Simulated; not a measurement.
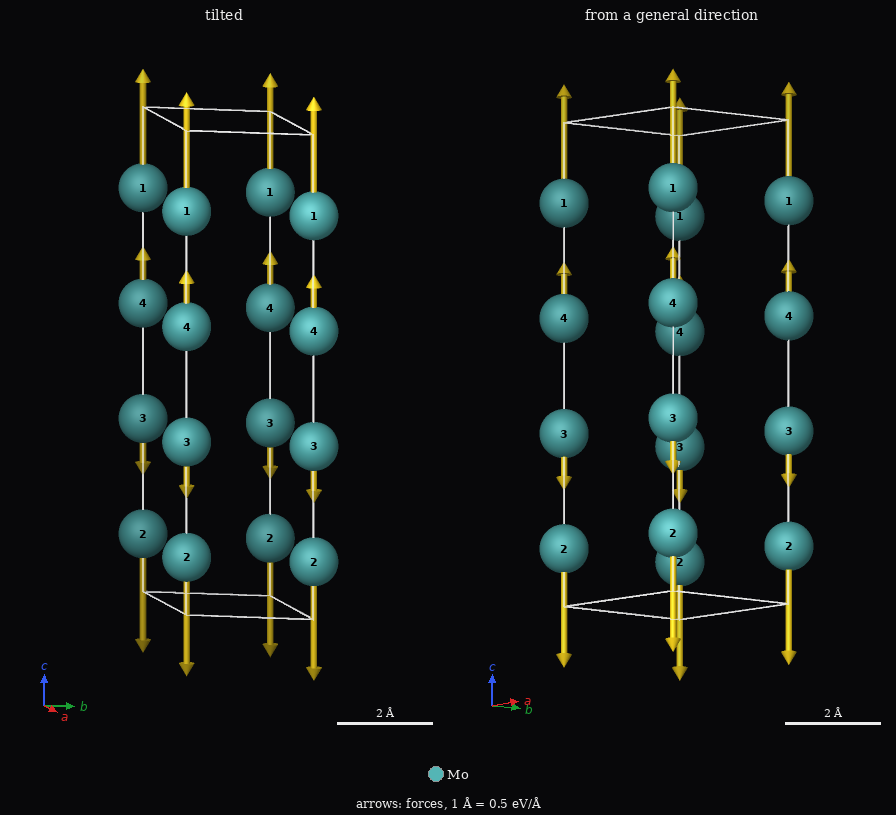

Spheres-only representation of a periodic structure, projected slightly off an axis and from a general direction. The lines enclose the simulation cell; boundary atoms appear with their images. The arrows are the computed forces on the atoms.

System: Mo. Setup: unnamed code, DFT PBEsol, scalar-relativistic, plane waves, PAW; a 420 eV plane-wave basis, k-points on a 25×25×6 grid, Gaussian smearing of 0.15 eV, no spin polarisation.

Question: Would an optimiser stop at this geometry?

Answer: No. The atoms still feel forces of up to about 1 eV/Å, far above a usual threshold of 0.01 to 0.03 eV/Å.

Question: Find the atom with the largest force.

Answer: Mo1 and Mo2, about 1 eV/Å.

The model was built from a structure listed in the Materials Project. The crystal was then opened or pressed together across a cut. It was run through an electronic-structure code as a DFT input.

The PBEsol single point behind this (4 atoms in its input) needed 12 s of wall time on 2 threads of Arm Neoverse V2, with a peak memory of 0.64 GiB. The host was shared, and the program was a development build.
